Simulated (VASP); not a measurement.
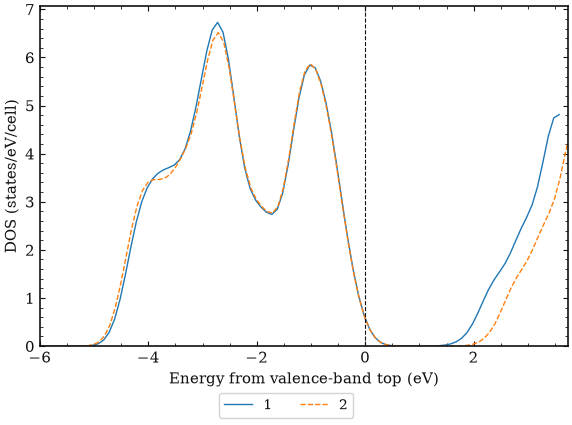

Total densities of states of BaTiO₃, space group P4mm (No. 99), 5 atoms in the cell, relaxed (a = 3.967 Å, c = 4.066 Å (tetragonal axes)), by two methods on the same cell. The DOS curves are built from the levels of the k mesh with Gaussians 0.55 eV wide, which also blur the band edges; ripples of that width can come from the mesh. Each is counted from its own valence-band top.

Question: Which curve is which? The methods: r2SCAN, PBEsol.

Answer: 1 is PBEsol; 2 is r2SCAN. PBEsol gives a gap of 1.76 eV and r2SCAN gives a gap of 2.21 eV.

Settings. PBEsol: VASP PAW PBE potentials, release 64 (Ba_sv, Ti_sv, O), no spin polarisation, no spin-orbit coupling, 8×8×8 k mesh, 600 eV cutoff, Gaussian smearing of 0.03 eV (VASP). r2SCAN: VASP PAW PBE potentials, release 64 (Ba_sv, Ti_sv, O), no spin polarisation, no spin-orbit coupling, 8×8×8 k mesh, 520 eV cutoff, Gaussian smearing of 0.03 eV (VASP).

Gaps are the smallest over all k points computed. The PAW data sets were made with another functional. LDA, GGA and most meta-GGA functionals understate gaps. The cell was derived from a database entry in an earlier step, so it needn't be the measured one.

Wall time of the runs with 5 atoms in the input: PBEsol cell relaxation, 81 s on 2 MPI ranks of Intel Xeon Platinum 8488C (Sapphire Rapids); r2SCAN band structure, 5.6 min on 2 MPI ranks of AMD EPYC 9R45 (Zen 5). Launch command: `mpirun -np 2 vasp_std > vasp.out`. The times give a sense of scale, and aren't a controlled comparison. The hosts were shared with other jobs, which can slow a run.
